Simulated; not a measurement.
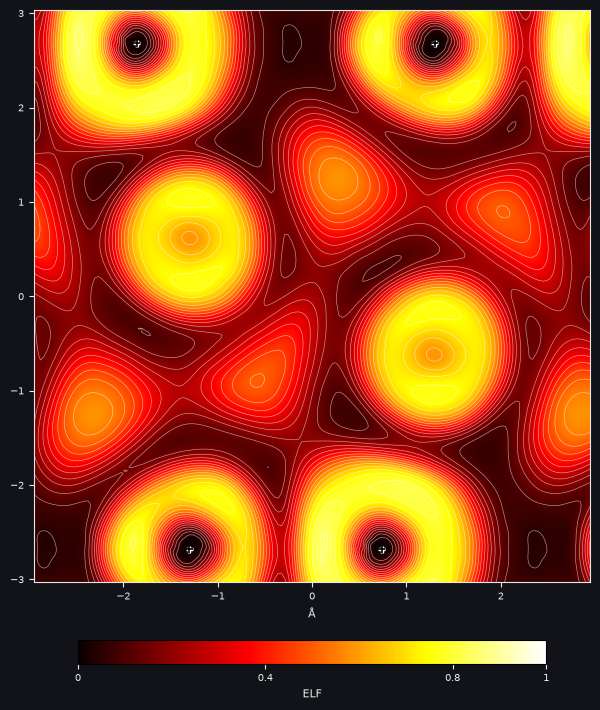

The ELF on a plane through atoms (crosses mark nuclei in the plane).

Level of theory: DFT r2SCAN, scalar-relativistic, plane waves, PAW.

Candidates:
A. TaN, a = 5.20 Å, b = 5.20 Å, c = 2.91 Å, α = 90.00°, β = 90.00°, γ = 120.00°. Space group P-62m.
B. GaP, a = 3.84 Å, b = 6.65 Å, c = 6.34 Å, α = 90.00°, β = 90.57°, γ = 90.00°. Space group Cc; a cell that goes back to a database of computed crystals (as listed there, or changed since), not necessarily the ambient phase.
C. Ga, a = 4.10 Å, b = 7.12 Å, c = 4.19 Å, α = 90.00°, β = 90.00°, γ = 90.00°. Space group Cmce; a cell that goes back to a database of computed crystals (as listed there, or changed since), not necessarily the ambient phase; computed pressure about 25 GPa in this cell.

> Which candidate gave the map?

Candidate A: TaN on the (011) plane of the conventional cell, which holds Ta and N. Ta–N (2.04 Å): the ELF peaks at about 0.85 in the valence shell of N, 0.6 Å from its nucleus, and is about 0.30 at the midpoint.

Time and hardware: 3 timed runs behind this (inputs of 4 to 6 atoms) needed 91 s to 2.4 min of wall time each, on one thread of Intel Xeon 6975P-C (Granite Rapids). The hosts were shared, and the program was a development build.
